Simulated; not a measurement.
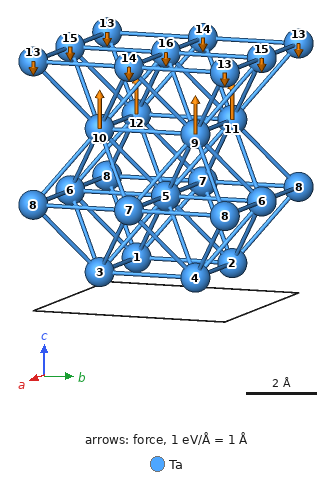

Starting geometry of a slab of composition Ta (cut from the Fm-3m phase) with the computed forces as orange arrows. Style: ball-and-stick. Shown: the cell of the calculation, outlined in the plane, without the vacuum, slightly off an axis.

Case: clean slab, lower planes held. The slab is the (1 0 0) face of Ta. 8 atoms are held fixed.

Level of theory: DFT PBE+D3(BJ), scalar-relativistic, plane waves, PAW.

Input file:
```yaml
crystal:
  lattice:
    - [5.9136804088, 0.0, 0.0]
    - [0.0, 5.9136804088, 0.0]
    - [0.0, 0.0, 22.2724052782]
  atoms:
    - { symbol: Ta, position: [0.25, 0.25, 0.3591888662] }
    - { symbol: Ta, position: [0.25, 0.75, 0.3591888662] }
    - { symbol: Ta, position: [0.75, 0.25, 0.3591888662] }
    - { symbol: Ta, position: [0.75, 0.75, 0.3591888662] }
    - { symbol: Ta, position: [0.5, 0.5, 0.4530629554] }
    - { symbol: Ta, position: [0.5, 0.0, 0.4530629554] }
    - { symbol: Ta, position: [0.0, 0.5, 0.4530629554] }
    - { symbol: Ta, position: [0.0, 0.0, 0.4530629554] }
    - { symbol: Ta, position: [0.75, 0.75, 0.5469370446] }
    - { symbol: Ta, position: [0.75, 0.25, 0.5469370446] }
    - { symbol: Ta, position: [0.25, 0.75, 0.5469370446] }
    - { symbol: Ta, position: [0.25, 0.25, 0.5469370446] }
    - { symbol: Ta, position: [0.0, 0.0, 0.6408111338] }
    - { symbol: Ta, position: [0.0, 0.5, 0.6408111338] }
    - { symbol: Ta, position: [0.5, 0.0, 0.6408111338] }
    - { symbol: Ta, position: [0.5, 0.5, 0.6408111338] }
basis:
  ecutwfc: 420
kpoints:
  mp_grid: { grid: [3, 3, 1] }
hamiltonian:
  xc: pbe
  dispersion: d3bj
scf:
  occupations: { method: gaussian, width: 0.1 }
output:
  forces: true
  eigenvalues: true
  write_density: true
  write_potential: true
  elf: true
  volumetric_format: npy
relax:
  adjacent_minimum: "off"
  f_tol: 0.03
  max_steps: 70
  constraints: [{ sites: [0, 1, 2, 3, 4, 5, 6, 7] }]
efield:
  axis: 3
  dipole_correction: true
  ramp_width: 0.04
```

Run as
```bash
dft run input.yaml --threads 4 --pin off --max-ram 10240MiB --backend cpu --events-out ev --progress --plain --runs-dir out
```

What follows when this structure is relaxed?

It isn't relaxed: the largest force vector, on Ta atoms, is 1.15 eV/Å. The final displacements follow the starting forces only in part (cosine between the two patterns 0.66). The largest moves, 0.14 Å, are those of Ta9, Ta10, Ta11 and Ta12. Ta9 goes along the normal (+c). The lattice vectors keep their values. Some distances before and after: Ta5–Ta10 2.957 → 3.058 Å, Ta10–Ta13 2.957 → 2.912 Å. Over 3 accepted moves (5 points after the start) the energy falls by 0.271 eV per cell of the calculation. Largest force component left free by the constraints: 1.1 eV/Å at the start, 0.0066 eV/Å at the end. The line search rejected the trial step at point 1 of the run, counted from 0. 1 step only repeated the SCF at the same geometry. The run took 54 s on 4 threads of Arm Neoverse V1, on a shared host, peak memory 1.4 GiB.
